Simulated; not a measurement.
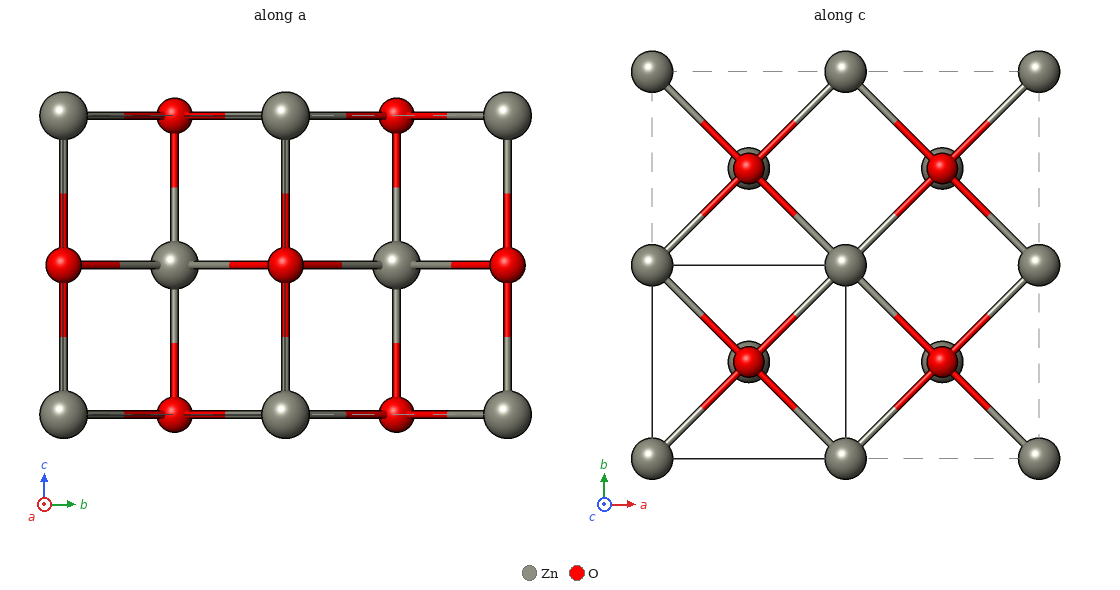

The image is a ball-and-stick drawing of a crystal, viewed along the a axis and along the c axis. Shown are 2×2×1 repeats of the conventional unit cell, one of them outlined in solid lines.

ZnO, space group I4/mmm (No. 139), a = 3.22 Å, b = 3.22 Å, c = 4.34 Å, α = 90.00°, β = 90.00°, γ = 90.00°.

Run with DFT LDA, scalar-relativistic, plane waves, PAW and these settings: a kinetic-energy cutoff of 420 eV, k-points about 0.20 Å⁻¹ apart, Gaussian smearing of 0.05 eV, no spin polarisation.

Question: What is the band gap, if any?

Answer: A semiconductor at this level, with a gap of 0.19 eV on the k-mesh (the true edges may lie between mesh points, so the gap can be somewhat smaller).

Question: State the hydrostatic pressure.

Answer: The computed pressure is -24.9 GPa (stretched: it would shrink). The stress isn't hydrostatic: its largest component is 25.7 GPa in size.

The model was built from a structure listed in the Materials Project. The cell was then strained or its atoms displaced on purpose. It was the input of a calculation with the program.

At this level of theory the cell isn't at rest (stretched, at -25 GPa), so its distances can differ from those at equilibrium, the more so the softer the solid.

Cost: the LDA single point behind this (2 atoms in its input) took 2.3 s on one thread (processor not recorded). The program was a development build.
